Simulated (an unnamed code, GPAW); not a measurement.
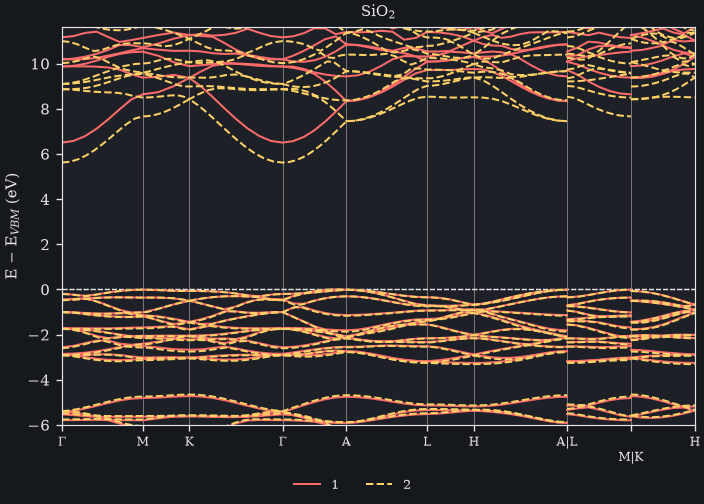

Band structures of SiO2, space group P6_222, 9 atoms in the cell (a = 5.061 Å, c = 5.541 Å (hexagonal axes)), by two methods on the same cell. Each is counted from its own valence-band top.

Q: Which curve is which? The methods: PBEsol (unnamed code), mBEEF (GPAW).

A: 1 is mBEEF (GPAW); 2 is PBEsol (unnamed code). mBEEF (GPAW) gives a gap of 6.50 eV along the path and PBEsol (unnamed code) gives a gap of 5.62 eV along the path.

Settings. mBEEF (GPAW): GPAW PAW data sets (gpaw-data 1.2.1), no spin polarisation, no spin-orbit coupling, 4×4×3 k mesh, 800 eV cutoff, Fermi-Dirac smearing of 0.05 eV (GPAW). PBEsol (unnamed code): unnamed-code PAW, no spin polarisation, no spin-orbit coupling, 6×6×5 k mesh, 420 eV cutoff, Fermi-Dirac smearing of 0.05 eV (unnamed code).

The two runs differ in program as well. The PAW data sets were made with another functional. The usual form of SiO2 is α-quartz. LDA, GGA and most meta-GGA functionals understate gaps. mBEEF (GPAW): the k mesh is coarse.

Timing: one of the runs behind this, the PBEsol band structure (9 atoms in its input), took 27 s (wall time) on 4 threads of Intel Xeon at 2.5 GHz (Skylake/Cascade Lake), with a peak memory of 0.64 GiB. The host was shared, and the unnamed code was a development build.
